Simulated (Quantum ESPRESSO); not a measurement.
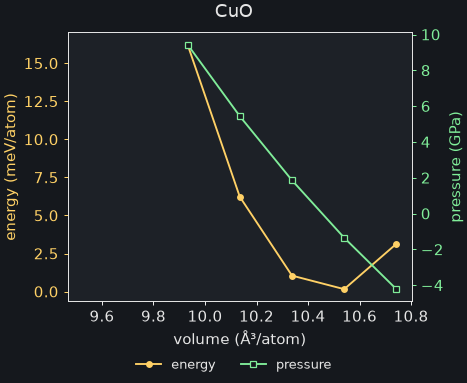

The picture above shows the energy and pressure against volume for CuO, space group C2/c (No. 15).

Starting cell:
```
Cu O
1.0
     2.34185   -1.71130    0.00000
     2.34185    1.71130    0.00000
    -0.85003    0.00000    5.05787
Cu O
2 2
Direct
  0.50000 0.00000 0.50000
  0.00000 0.50000 0.00000
  0.41840 0.58160 0.75000
  0.58160 0.41840 0.25000
```

Calculation (Quantum ESPRESSO 7.5): plane-wave DFT, no spin polarisation; energies at scaled volumes of the given cell, shape and fractions fixed, counted from the fit's minimum, third-order Birch-Murnaghan fit. Level: PBE.

k mesh 10×10×5; occupations Fermi–Dirac; smearing width 0.05 eV; potentials SSSP 1.3 efficiency PBE; wave cutoff 748.3 eV; density cutoff 5987 eV.

The points at volume 9.53 Å³/atom and 9.73 Å³/atom are left out of the plot. What values does the calculation give there?

```tsv
volume (Å³/atom)	energy (meV/atom)	pressure (GPa)
9.53	52.97	18.91
9.73	31.60	13.91
```

Keep in mind: the atomic fractions, and in a volume scan the shape, are frozen while scaling, which makes layered, chain and framework solids too stiff.

Timing: the PBE equation of state behind this (4 atoms in its input) needed 6.8 min (wall time) on 2 MPI ranks of Arm Neoverse V1. Command: `OMP_NUM_THREADS=1 mpirun -n 2 pw.x -nk 2 -in pw.in > pw.out`. The host was shared with other jobs, which can slow a run.
